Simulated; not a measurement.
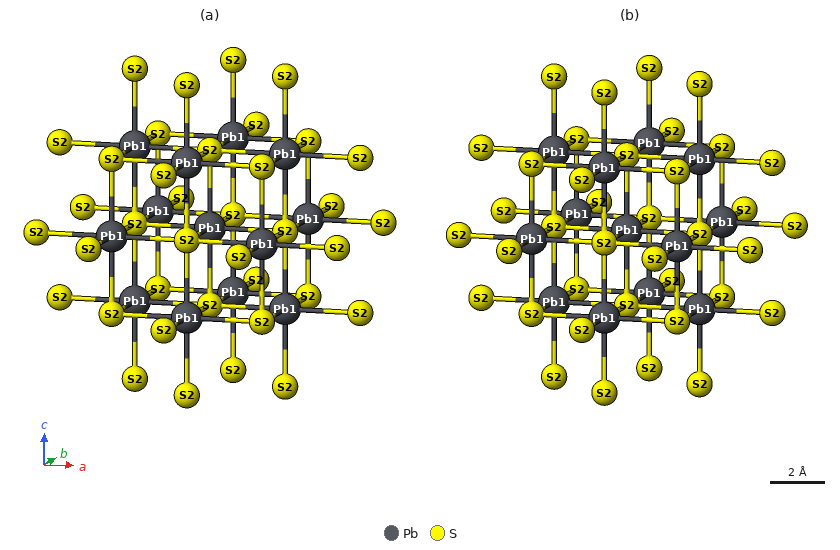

Left: a symmetric starting cell of PbS (made from another compound by putting Pb in place of Sn). Right: the same structure after one change, at the same scale. A ball-and-stick model of the conventional cell (4 times the calculation's cell), seen slightly off an axis. Lengths and directions refer to the drawn axes.

These are results of DFT PBEsol, scalar-relativistic, plane waves, PAW, not measurements. Set-up: plane-wave cutoff 420 eV; k-point mesh 12 × 12 × 12; occupations gaussian; smearing width 0.01 eV; no spin polarisation.

What was changed?

All lengths are scaled by −3.2 % (volume −9.3 %), the atoms keeping their fractional coordinates. No relaxation follows. The starting cell wasn't computed here and needn't be at equilibrium, so the pressure needn't be due to the change alone.

And its effect?

Near-neighbour distances before and after: Pb–S 2.950 → 2.856 Å. The space group stays Fm-3m (No. 225). The pressure is 7.3 GPa (not all of it need come from the change, since the unchanged cell can be under pressure at this level too). All forces vanish by symmetry.

The PBEsol single point behind this (2 atoms in its input) took 3.8 s (wall time) on one thread (processor not recorded). The program was a development build.
